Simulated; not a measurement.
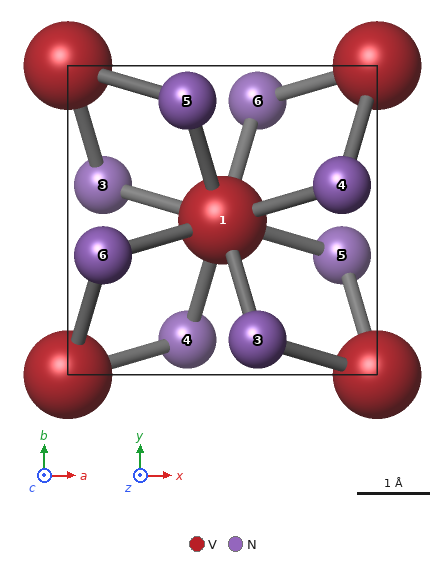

Energy scan for crystalline VN2 (I4/mcm), in which the cell is strained equally along x and y and separately along z, with the atoms kept at their fractional coordinates. x, y and z are the Cartesian axes of the input. The picture shows the reference cell. Style: ball-and-stick. Shown: the conventional cell (2 times the calculation's cell), along the c axis. Lengths and directions refer to the drawn axes.

The calculation used DFT PBE, scalar-relativistic, plane waves, PAW. (plane-wave cutoff 420 eV; k-point mesh 16 × 16 × 16; occupations gaussian; smearing width 0.15 eV; no spin polarisation). Energies (free energies at the smearing named) are counted from the relaxed crystal.

Input
```yaml
crystal:
  lattice:
    - [-2.1533489894, 2.1533489894, 2.4842410755]
    - [2.1533489894, -2.1533489894, 2.4842410755]
    - [2.1533489894, 2.1533489894, -2.4842410755]
  atoms:
    - { symbol: V, position: [0.25, 0.25, 0.0] }
    - { symbol: V, position: [0.75, 0.75, 0.0] }
    - { symbol: "N", position: [0.1135731475, 0.6135731475, 0.727146295] }
    - { symbol: "N", position: [0.6135731475, 0.8864268525, 0.5] }
    - { symbol: "N", position: [0.8864268525, 0.3864268525, 0.272853705] }
    - { symbol: "N", position: [0.3864268525, 0.1135731475, 0.5] }
basis:
  ecutwfc: 420
kpoints:
  mp_grid: { grid: [16, 16, 16] }
hamiltonian:
  xc: pbe
scf:
  occupations: { method: gaussian, width: 0.15 }
output:
  forces: true
  stress: true
  eigenvalues: true
  write_density: true
  write_potential: true
  elf: true
  volumetric_format: npy
```

Command:
```bash
dft run input.yaml --threads 2 --pin off --max-ram 5120MiB --backend cpu --events-out ev --progress --plain --runs-dir out
```

**What energies does the calculation give on a grid with rows −0.050, −0.025, 0.000, 0.025, 0.050 and columns −0.050, −0.025, 0.000, 0.025, 0.050 (strain along x and y; strain along z)?**

Rows: strain along x and y; columns: strain along z; values in meV/atom.

```tsv
	−0.050	−0.025	0.000	0.025	0.050
−0.050	210.3	153.8	119.5	104.8	107.9
−0.025	90.5	48.3	28.1	25.5	38.4
0.000	42.2	9.9	0.0	7.8	29.6
0.025	55.3	28.9	25.6	40.6	69.8
0.050	119.7	97.1	97.3	116.3	150.2
```

In pairs of (strain along x and y; strain along z): the lowest computed point lies at (0.000, 0.000) (0.0 meV/atom), the highest at (−0.050, −0.050) (210.3 meV/atom). The valley is tilted: raising the in-plane strain is made harder by raising the strain along z. Over the ranges scanned the energy rises more along the first axis, the in-plane strain. The pressure runs from −34.9 GPa at (0.050, 0.050) to 70.3 GPa at (−0.050, −0.050).

Time and hardware: 24 of the runs behind this (PBE single point; inputs of 6 atoms) needed 5 to 7.5 s of wall time each (median 5.9 s), on 2 threads of Intel Xeon 6975P-C (Granite Rapids). The hosts were shared, so the times are rough. The program was a development build.
